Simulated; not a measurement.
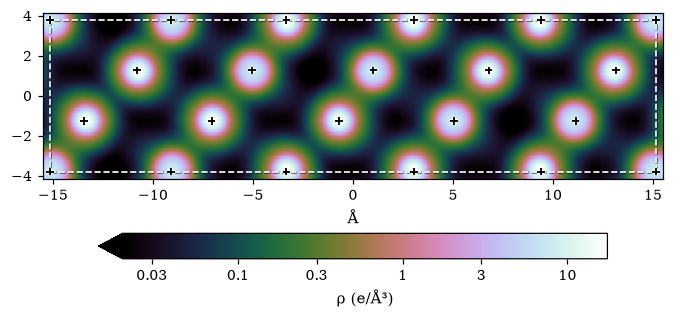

The valence charge density (pseudo) on a plane through atoms (crosses mark nuclei in the plane).

These are results of an electronic-structure code, DFT PBEsol, scalar-relativistic, plane waves, PAW, not measurements.

Candidates:
A. Ta₂Si, a = 6.14 Å, b = 6.14 Å, c = 5.04 Å, α = 90.00°, β = 90.00°, γ = 90.00°. Space group I4/mcm; a cell that goes back to a database of computed crystals (as listed there, or changed since), not necessarily the ambient phase.
B. Bi₂Te₃, a = 4.38 Å, b = 4.38 Å, c = 30.32 Å, α = 90.00°, β = 90.00°, γ = 120.00°. Space group R-3m.

### Which system is this?

Candidate B: Bi₂Te₃ on the (110) plane of the conventional cell, which holds Bi and Te. Bi–Te (3.06 Å): ρ is about 0.29 e/Å³ halfway. Bi–Te (3.23 Å): the density is about 0.21 e/Å³ at the midpoint.

Timing: of two timed runs behind this (PBEsol cell relaxation; inputs of 5 to 6 atoms), the shorter needed 2.1 min of wall time and the longer 5.8 min, on one thread of AMD EPYC 7R43 (Zen 3) or Arm Neoverse V1. The hosts were shared with other jobs. The program was a development build.
